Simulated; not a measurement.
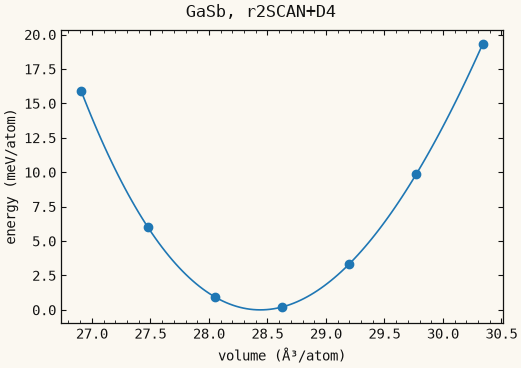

The picture above shows the energy against volume for GaSb, space group F-43m (No. 216).

Structure:
```cif
data_structure
_symmetry_space_group_name_H-M 'P 1'
_symmetry_Int_Tables_number 1
_cell_length_a 4.3261
_cell_length_b 4.3261
_cell_length_c 4.3261
_cell_angle_alpha 60.000
_cell_angle_beta 60.000
_cell_angle_gamma 60.000
_cell_volume 57.25
loop_
_atom_site_label
_atom_site_type_symbol
_atom_site_fract_x
_atom_site_fract_y
_atom_site_fract_z
_atom_site_occupancy
Sb1 Sb 0.75000 0.75000 0.75000 1
Ga1 Ga 0.00000 0.00000 0.00000 1
```

Computed with an electronic-structure code: plane-wave DFT, no spin polarisation; energies at scaled volumes of the given cell, shape and fractions fixed, counted from the fit's minimum, third-order Birch-Murnaghan fit. Level: r2SCAN with D4.

| setting | value |
| --- | --- |
| k mesh | 8×8×8 |
| occupations | Fermi–Dirac |
| smearing width | 0.05 eV |
| potentials | built-in PAW |
| wave cutoff | 500 eV |
| density cutoff | 2000 eV |

This calculation gives: equilibrium volume 28.44 Å³/atom and bulk modulus 55.4 GPa.

Now the level changes from r2SCAN with D4 to PBE with D4. The second calculation uses wave cutoff 420.0 eV. How do these quantities change?

The equilibrium volume hardly changes (28.44 and 28.53 Å³/atom) and the bulk modulus falls from 55.4 to 51.6 GPa (−6.9 %).

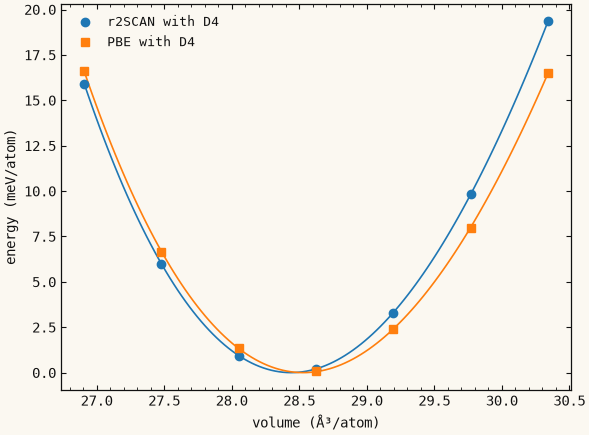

The two results together.

V0 and the bulk modulus come from third-order Birch–Murnaghan fits.

Wall-clock times with 2 atoms in the input: PBE+D4 single point (7 runs), 1.2 to 2 s each; r2SCAN+D4 single point (7 runs), 3.2 to 5.1 s each; PBE+D4 equation of state, 11 s; r2SCAN+D4 equation of state, 27 s. They ran on 2 threads of Intel Xeon Platinum 8488C (Sapphire Rapids). This isn't a like-for-like benchmark. The hosts were shared, and the program was a development build.
